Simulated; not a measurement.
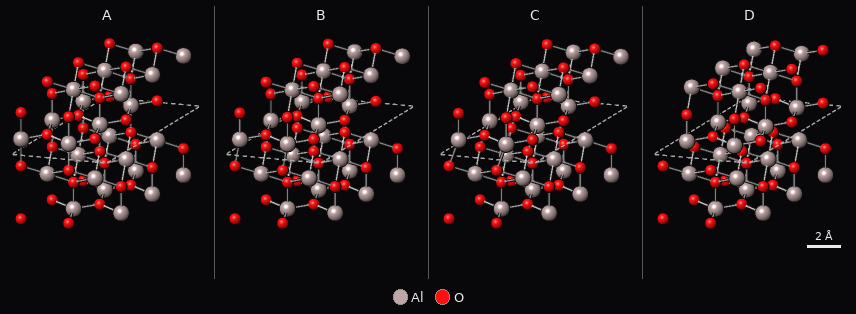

Frames of a one-coordinate scan of a crystal of Al₂O₃ (R3m). A ball-and-stick model of the layers on both sides of the dashed plane, seen obliquely from above.

These are results of an electronic-structure code, DFT LDA, scalar-relativistic, plane waves, PAW, not measurements. Set-up: plane-wave cutoff 420 eV; k-point mesh 9 × 9 × 2; occupations gaussian; smearing width 0.05 eV; no spin polarisation. Energies (free energies at the smearing named) are counted from the relaxed crystal.

What is being scanned?

The crystal above a cut along the (0 0 −1) plane of the conventional cell (between a plane of O below and one of Al/O above, 1.91 Å apart) is slid rigidly by fractions of an in-plane lattice vector 2.99 Å long (a generalised stacking fault). In the frames the slip is 0.00 (A), 0.10 (B), 0.20 (C), 0.50 (D). One cut stands in each cell, which starts 17.2 Å high; nothing is relaxed, and the dashed outline marks the cut. Their energies are 0 mJ/m², 285 mJ/m², 1085 mJ/m², 3593 mJ/m².

Run times: 6 of the runs behind this (LDA single point; inputs of 15 atoms) took 7.9 to 31 s of wall time each (median 30 s), on 2 threads of Arm Neoverse V1. The hosts were shared with other jobs. The program was a development build.
